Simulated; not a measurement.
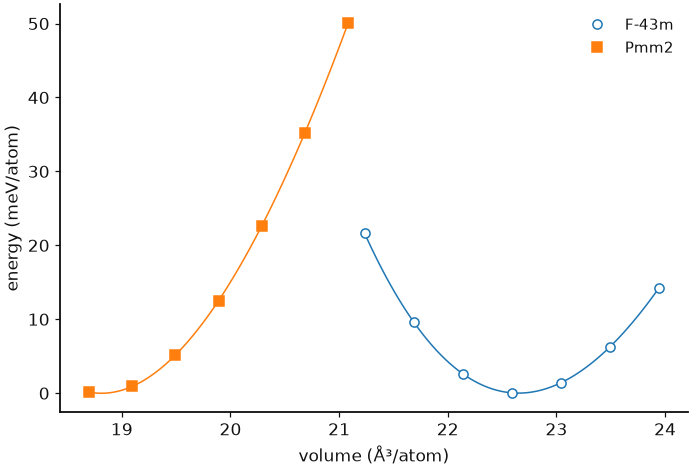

Plotted: energy against volume, with one curve for each structure, for GaAs. Each energy curve has its own zero, so the curves don't rank the structures.

Computed with an electronic-structure code: all-electron LAPW DFT, no spin polarisation; energies at scaled volumes of the given cell, shape and fractions fixed, counted from the fit's minimum, third-order Birch-Murnaghan fit. Level: PBEsol.

occupations Fermi–Dirac; smearing width 0.05 eV; potentials all electron LAPW, scalar relativistic.

Settings that differ: F-43m: k mesh 8×8×8; Pmm2: k mesh 10×5×9.

Tabulate the plotted points.

F-43m:
```tsv
volume (Å³/atom)	energy (meV/atom)
21.23	21.63
21.69	9.64
22.14	2.61
22.59	0.03
23.04	1.40
23.49	6.29
23.95	14.26
```

Pmm2:
```tsv
volume (Å³/atom)	energy (meV/atom)
18.70	0.16
19.09	0.92
19.49	5.16
19.89	12.51
20.29	22.65
20.69	35.25
21.08	50.07
```

Cost: of two timed runs behind this (PBEsol equation of state; inputs of 2 atoms), the shorter needed 3.9 min of wall time and the longer 5.3 min, on one thread of Arm Neoverse V1 or Intel Xeon at 2.5 GHz (Skylake/Cascade Lake). The hosts were shared, and the program was a development build.
